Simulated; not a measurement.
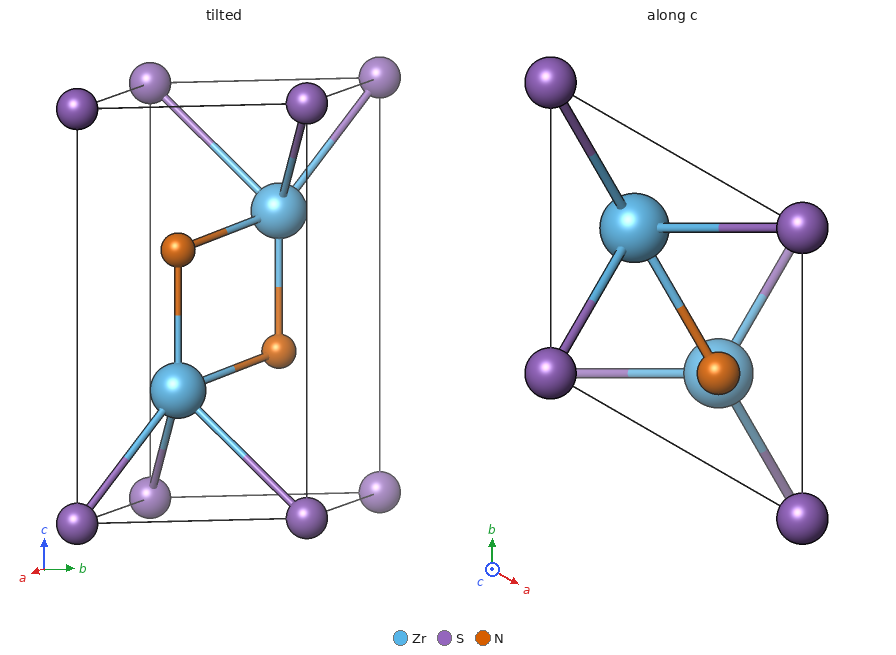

Structure drawing (ball-and-stick), viewed slightly off an axis and along the c axis. Lines trace the edges of the conventional unit cell.

Zr$_{2}$SN$_{2}$, space group P-3m1 (No. 164), a = 3.627 Å, b = 3.627 Å, c = 6.451 Å, α = 90.00°, β = 90.00°, γ = 120.00°. It goes back to a structure as deposited in the Crystallography Open Database. Earlier steps of the study may have refined or changed the cell and positions. A calculation with the program used it as input.

This one geometry was computed with an electronic-structure code (DFT, plane waves, PAW) at four levels of theory: PBE, r2SCAN, LDA and PBE with spin-orbit coupling.

Question: Which level gives the highest pressure at this volume, and what does that say about its equilibrium volume?

Answer: Highest: PBE (0.0 GPa) and PBE with spin-orbit coupling (0.0 GPa), which points to the largest equilibrium volume. Lowest, with the smallest volume: LDA (-8.9 GPa). Levels within 0.5 GPa of each other can't be told apart.

Question: How does the band gap change with the level of theory?

Answer: LDA: a gap of 0.52 eV, indirect; PBE with spin-orbit coupling: a gap of 0.60 eV, indirect; PBE: a gap of 0.60 eV, indirect; r2SCAN: a gap of 0.89 eV, indirect.

Question: Collect the results in a table.

Answer:
| level | cutoff (eV) | k-mesh of the run's cell | gap (eV) | pressure (GPa) |
| --- | --- | --- | --- | --- |
| PBE | 420 | 12×12×6 | 0.60 | 0.0 |
| r2SCAN | 500 | 12×12×6 | 0.89 | -1.3 |
| LDA | 420 | 12×12×6 | 0.52 | -8.9 |
| PBE with spin-orbit coupling | 420 | 12×12×6 | 0.60 | 0.0 |

Gaps are taken on the k-mesh, the band path or extra points of each run.

Wall times with 5 atoms in the input: LDA single point, 69 s; PBE single point, 70 s; r2SCAN single point, 93 s; PBE single point with spin-orbit coupling, 1.9 min. They ran on one thread (processor not recorded). This isn't a like-for-like benchmark. The program was a development build.
